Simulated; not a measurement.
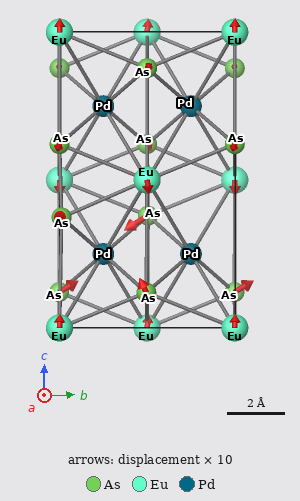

A relaxation of a defect cell of composition Eu4As8Pd7. The starting structure is drawn; red arrows show the displacements, magnified 10 times.

A ball-and-stick model of the cell of the calculation, seen along the a axis.

Atoms near the defect were shaken at random by about 0.05 Å in each direction, so part of the fall in energy undoes that.

All numbers below come from DFT PBE, scalar-relativistic, plane waves, PAW.

Input file:
```yaml
crystal:
  lattice:
    - [1.6775706053, -4.3548145918, -4.0187537985]
    - [1.6775706053, 4.3548145918, -4.0187537985]
    - [9.5876706455, 0.0, 4.0016697627]
  atoms:
    - { symbol: As, position: [0.4983868644, 0.4983868644, 0.6205324828] }
    - { symbol: As, position: [0.9983868644, 0.9983868644, 0.6205324828] }
    - { symbol: As, position: [1.004926183, 0.493784549, 0.1186958697] }
    - { symbol: As, position: [0.4939508711, 0.9966856919, 0.1201161012] }
    - { symbol: As, position: [0.4824618026, 0.5032473268, 0.3784158443] }
    - { symbol: As, position: [0.9981424376, 1.0101534605, 0.3727271905] }
    - { symbol: As, position: [0.9984318087, 0.4984318087, 0.8774980077] }
    - { symbol: As, position: [0.4984318087, 0.9984318087, 0.8774980077] }
    - { symbol: Eu, position: [0.998406634, 0.998406634, 0.9990163143], spin: 7.4 }
    - { symbol: Eu, position: [0.498406634, 0.498406634, 0.9990163143], spin: 7.4 }
    - { symbol: Eu, position: [0.498406634, 0.998406634, 0.4990163143], spin: 7.4 }
    - { symbol: Eu, position: [0.998406634, 0.498406634, 0.4990163143], spin: 7.4 }
    - { symbol: Pd, position: [0.7484399959, 0.7484399959, 0.2490225944] }
    - { symbol: Pd, position: [0.7484399959, 0.2484399959, 0.7490225944] }
    - { symbol: Pd, position: [0.2484399959, 0.7484399959, 0.7490225944] }
    - { symbol: Pd, position: [0.748378197, 0.748378197, 0.7490066008] }
    - { symbol: Pd, position: [0.248378197, 0.248378197, 0.7490066008] }
    - { symbol: Pd, position: [0.248378197, 0.748378197, 0.2490066008] }
    - { symbol: Pd, position: [0.748378197, 0.248378197, 0.2490066008] }
basis:
  ecutwfc: 420
  xc_grid: 2
kpoints:
  mp_grid: { grid: [4, 4, 2], shift: [0.5, 0.5, 0.5] }
hamiltonian:
  xc: pbe
scf:
  occupations: { method: gaussian, width: 0.05 }
  lower_state_search: "off"
output:
  forces: true
  stress: false
  eigenvalues: true
  populations: true
  hubbard: { sites: [{ species: Eu, l: f }] }
  write_density: true
  write_potential: true
  elf: true
  volumetric_format: npy
magnetization:
  spin_polarized: true
relax:
  adjacent_minimum: "off"
  f_tol: 0.03
  max_steps: 40
```

Launched with:
```bash
dft run input.yaml --threads 8 --pin off --max-ram 14336MiB --backend cpu --events-out ev --progress --plain --runs-dir out
```

What happened in the run?

Answer. Over 2 accepted moves (3 points after the start) the energy falls by 94.3 meV per cell of the calculation. The largest force component goes from 0.6 to 0.021 eV/Å. 1 step only repeated the SCF at the same geometry. As5 moves most: 0.11 Å along [1 −3 −1]. Largest moves by element: As 0.11 Å, Eu 0.06 Å, Pd 0.01 Å. The cell stays as it was. Some distances before and after: As3–Eu12 3.952 → 3.848 Å, As5–Pd19 2.637 → 2.534 Å, As4–Eu11 3.937 → 3.841 Å, As5–Eu11 3.354 → 3.271 Å. Cost: 7.7 min on 8 threads of Arm Neoverse V1 (shared host), peak memory 4.1 GiB.

Limits of the set-up: the periodic images lie only 6.2 Å apart, so the values are limited by the cell's size; 4f states are treated without a Hubbard U.
